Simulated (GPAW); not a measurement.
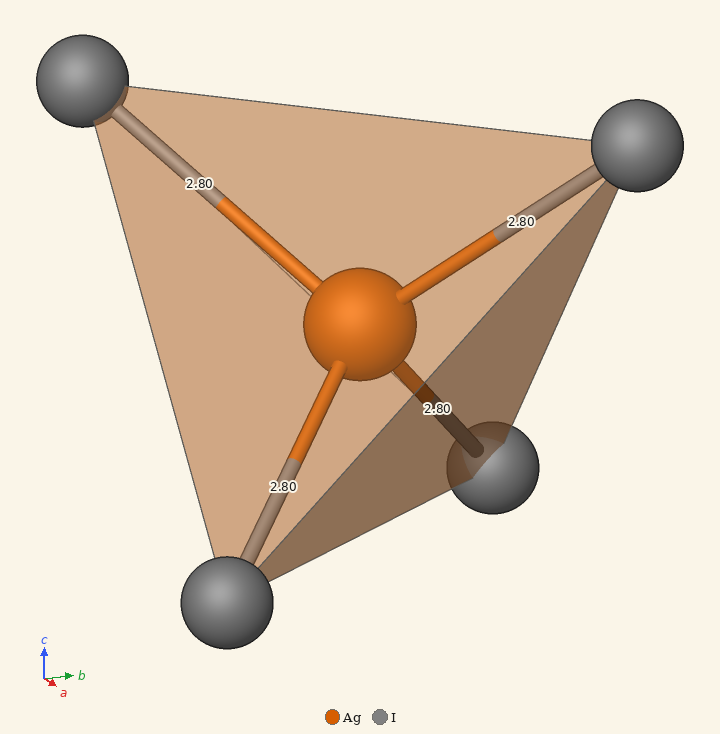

The AgI4 unit about Ag in AgI. Source: an entry of the Crystallography Open Database, as set up for an electronic-structure calculation.

AgI, space group F-43m (No. 216), a = 6.473 Å, b = 6.473 Å, c = 6.473 Å, α = 90.00°, β = 90.00°, γ = 90.00°

```
site  Wyckoff       x       y       z
   I       4c  0.2500  0.2500  0.2500
  Ag       4a  0.0000  0.0000  0.0000
```

Question: Give the distortion indices.

Answer: It is closest to the tetrahedron.

```
                              measure     value
                     mean bond length   2.803 Å
  bond-length distortion index (Baur)     0.000
effective coordination number (Hoppe)      4.00
shape measure against the tetrahedron      0.00
    shape measure against the see-saw      9.79
  centre off the ligands' centroid by    0.00 Å
                    polyhedral volume  11.30 Å³
                 quadratic elongation     1.000
                  bond-angle variance  0.0 deg²
                                   τ4      1.00
```

The PBE single point behind this (2 atoms in its input) took 18 s of wall time on one thread of Arm Neoverse V2. The host was shared with other jobs.
